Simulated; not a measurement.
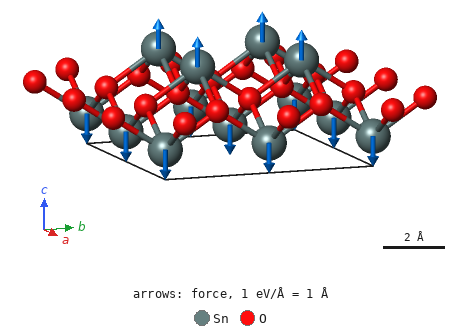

Starting geometry of a slab of composition SnO with the computed forces as blue arrows. Style: ball-and-stick. Shown: the 2 × 2 repeat of the cell, outlined in the plane, without the vacuum, slightly off an axis.

Case: biaxial strain -0.040, atoms relaxed.

All numbers below come from DFT PBE+D3(BJ), scalar-relativistic, plane waves, PAW. (plane-wave cutoff 420 eV; k-point mesh 6 × 6 × 1; occupations gaussian; smearing width 0.02 eV; no spin polarisation; atoms relaxed in a fixed cell; force threshold 0.01 eV/Å; at most 40 steps)

What follows when this structure is relaxed?

It isn't relaxed: the largest force vector, on Sn atoms, is 1.02 eV/Å. The atoms end up moving mostly along the starting forces (cosine between the two patterns 1.00). The largest moves relative to the structure's centre, 0.047 Å, are those of Sn atoms. O stays in place. The cell doesn't change. Near-neighbour distances that change, for instance: O–Sn 2.182 → 2.208 Å. Bond angles that change, for instance: Sn–O–Sn 114.4° → 112.3°, O–Sn–O 114.4° → 112.3°. The energy falls by 47.8 meV per cell of the calculation in 3 accepted moves (4 points after the start). The largest force component goes from 1 to 0.00052 eV/Å. 1 step only repeated the SCF at the same geometry. The run took 13 s on 2 threads of Intel(R) Xeon(R) 6975P-C (Granite Rapids) (shared host), peak memory 0.64 GiB.
